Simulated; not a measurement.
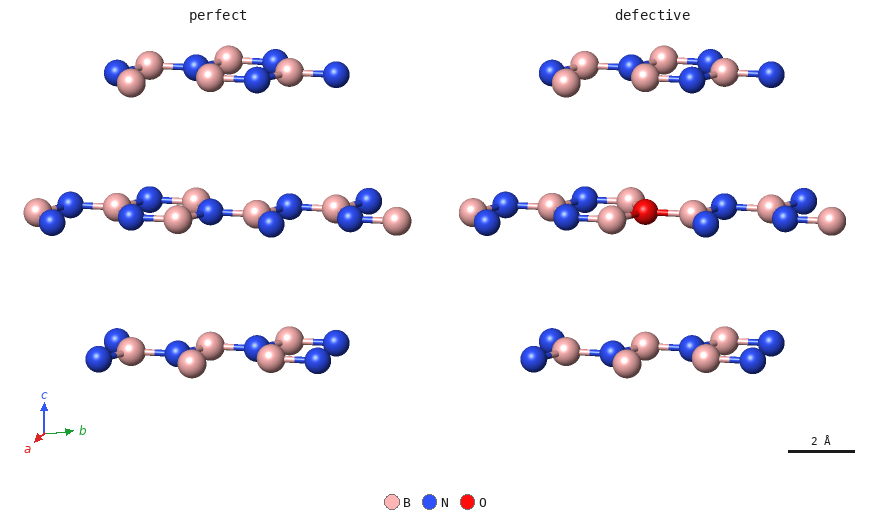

Left: perfect BN. Right: the same region with one point defect, after relaxing the atoms in a supercell of 48 sites. Style: ball-and-stick. Shown: the atoms within 6.0 Å of one point, in a slice 3.4 Å thick across the line of sight, slightly off an axis.

Computed with DFT PBE, scalar-relativistic, plane waves, PAW. (plane-wave cutoff 420 eV; k-point mesh 2 × 2 × 2; occupations gaussian; smearing width 0.01 eV; no spin polarisation) The cell is small and the k-mesh coarse, so the numbers are rough. A uniform background neutralises the charged cell. The axes drawn are those of the host's conventional cell.

Which defect is it?

A nitrogen atom is replaced by oxygen.

The charge state of the cell is +1.

How does the lattice respond?

In the host the N atom has 3 B at 1.45 Å; the O atom ends with 3 B at 1.50 Å. Of the host's atoms, a boron atom moves furthest from its site, by 0.05 Å.

Wall times with 48 atoms in the input, where recorded: PBE single point, 2.5 s; PBE relaxation, 14 s. They ran on 4 threads of Intel Xeon 6975P-C (Granite Rapids). This isn't a like-for-like benchmark. The machines were shared, so the times are rough. The program was a development build.
